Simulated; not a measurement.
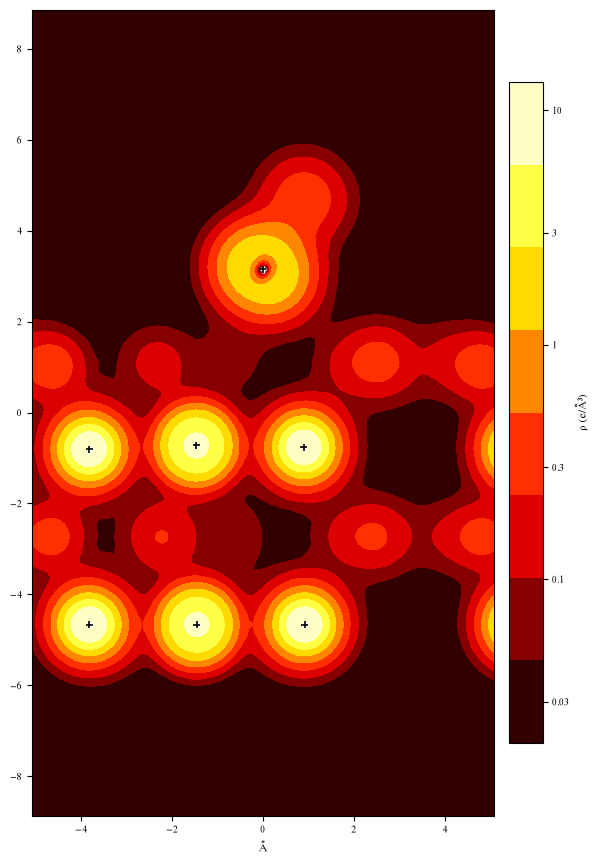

The valence pseudo-density on a plane through atoms (crosses mark nuclei in the plane).

Computed with DFT PBE+D3(BJ), scalar-relativistic, plane waves, PAW.

Candidates:
A. Ca₄ClF₈ (slab), a = 7.73 Å, b = 5.47 Å, c = 25.37 Å, α = 90.00°, β = 90.00°, γ = 90.00°. Relaxed with some atoms held in place (force components of up to 1.4 eV/Å remain on those).
B. Ag₁₂CO (slab), a = 5.76 Å, b = 5.76 Å, c = 22.97 Å, α = 90.00°, β = 90.00°, γ = 120.00°. 
C. Sn, a = 3.26 Å, b = 3.26 Å, c = 5.05 Å, α = 90.00°, β = 90.00°, γ = 90.00°. Space group I4/mmm.

Q: Which candidate gave the map?

A: Candidate A: Ca₄ClF₈ on the (110) plane of the calculation cell, a cut from vacuum to vacuum, which holds Ca, F and Cl.

Time and hardware: 3 timed runs behind this needed 2.8 s to 5.3 min of wall time each, on 4 threads of various AMD EPYC and Intel Xeon processors. The hosts were shared, so the times are rough. The program was a development build.
